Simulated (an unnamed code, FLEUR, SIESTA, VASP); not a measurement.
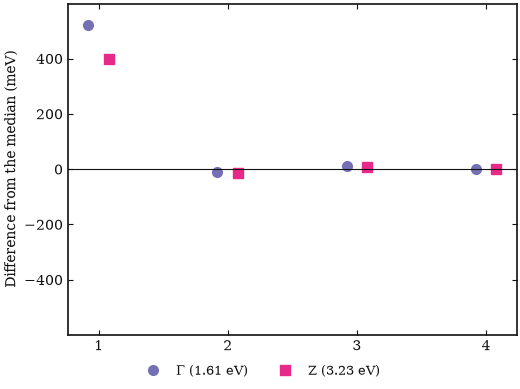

Lowest conduction level at each named k point, counted from the valence-band top at Γ, for CuI, space group P4/nmm, 4 atoms in the cell; a = 4.090 Å, c = 6.551 Å (tetragonal axes). Four programs ran PBE (no spin polarisation, no spin-orbit coupling) on the same cell and 7×7×4 k mesh. The plot shows each result less the median of the plane-wave and all-electron runs, which the legend gives.

**The programs are unnamed-code LAPW, FLEUR, SIESTA and VASP. Which number lies farthest out, and which program is it likely to be?**

Number 1, off by +521 meV at Γ; it is SIESTA (local basis). The numbers: 1 SIESTA; 2 FLEUR; 3 VASP; 4 unnamed-code LAPW.

The plane-wave and all-electron programs (VASP, unnamed-code LAPW and FLEUR) agree within 23 meV at these points. SIESTA departs by up to +521 meV (at Γ).

| program | kind | valence electrons | Γ (eV) | Z (eV) |
| --- | --- | --- | --- | --- |
| SIESTA | local basis | 52 | 2.131 | 3.627 |
| FLEUR | all-electron | – | 1.598 | 3.215 |
| VASP | plane waves | 36 | 1.620 | 3.237 |
| unnamed-code LAPW | all-electron | – | 1.610 | 3.229 |

Settings. PseudoDojo 0.4 standard (PBE files), Fermi-Dirac smearing of 0.05 eV (SIESTA). all-electron, Fermi-Dirac smearing of 0.05 eV (FLEUR MaX-R8.1 (later development tree)). VASP PAW PBE potentials, release 64 (I, Cu), 520 eV cutoff, Fermi-Dirac smearing of 0.05 eV (VASP 6.6.1). all-electron LAPW, Fermi-Dirac smearing of 0.05 eV (unnamed code).

Spin-orbit coupling is left out, which matters for I. LDA, GGA and most meta-GGA functionals understate gaps. The usual form of CuI is zincblende. SIESTA: the basis of atomic orbitals isn't converged, which shifts gaps and empty levels.

Cost of the runs:

|  | unnamed code | FLEUR | SIESTA | VASP |
| --- | --- | --- | --- | --- |
| wall time | 35 s | – | – | – |
| run on | 2 threads | 1 thread | 1 thread | 1 core |
| processor | Intel Xeon Platinum 8259CL (Skylake/Cascade Lake) | Arm Neoverse V1 | Arm Neoverse V1 | Intel Xeon Platinum 8488C (Sapphire Rapids) |
| launch command | `dft run input.yaml --threads 2 --pin off --max-ram 6144MiB --backend cpu --events-out ev --progress --plain --runs-dir out` | `inpgen -f crystal.txt -profile fastHighL; fleur_MPI` | `siesta CuI.fdf > CuI.out 2>&1` | `mpirun -np 1 vasp_std > vasp.out` |

Each run was timed once on a host shared with other jobs, which can slow it. A time includes anything else that the run computed. The unnamed code was a development build.
